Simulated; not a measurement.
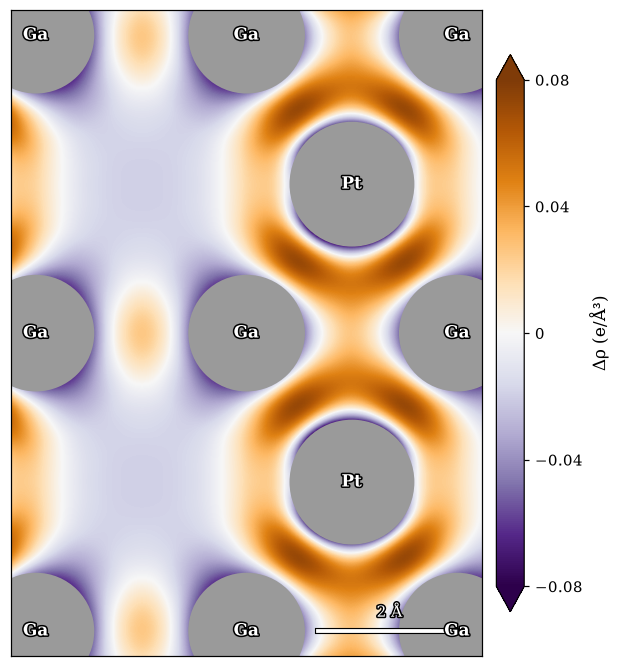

Figure 1: Ga2Pt. Bonding charge density, ρ(crystal) − Σ ρ(neutral atoms): a map on the (011) plane of the conventional cell, with grey discs over the atomic cores. Cores are masked to 0.8 Å (Ga) and 0.9 Å (Pt).

Space group Fm-3m; the calculation finds a residual pressure of about 6 GPa at this fixed cell.

Computed with DFT PBE, scalar-relativistic, plane waves, PAW.

In a PAW calculation such maps are meaningful between the atoms, not at the nuclei.

```
Ga Pt
1.0
     5.91100    0.00000    0.00000
     0.00000    5.91100    0.00000
     0.00000    0.00000    5.91100
Ga Pt
8 4
Direct
  0.25000 0.25000 0.25000
  0.75000 0.75000 0.25000
  0.75000 0.25000 0.75000
  0.25000 0.75000 0.75000
  0.75000 0.25000 0.25000
  0.25000 0.75000 0.25000
  0.25000 0.25000 0.75000
  0.75000 0.75000 0.75000
  0.00000 0.00000 0.00000
  0.50000 0.50000 0.00000
  0.50000 0.00000 0.50000
  0.00000 0.50000 0.50000
```

**Describe the bonding charge.**

Ga–Pt (2.56 Å): Δρ is +0.07 e/Å³ at the midpoint.
Ga–Ga (2.96 Å): Δρ is +0.03 e/Å³ at the midpoint.
Over the whole cell, outside the masked cores, the largest gain, 0.07 e/Å³, lies 1.2 Å from a gallium nucleus and 1.4 Å from a platinum one, and the largest loss lies at the edge of the masked core of Ga.
In all about 0.26 e an atom is rearranged against the free atoms.
Bader charges: Ga +0.66 and Pt −1.33 e. Among metals such charges hang on how the charge between the atoms is shared out.

Cost of the run: 43 s on 1 thread of Arm Neoverse N1 (shared host), peak memory 0.35 GiB.
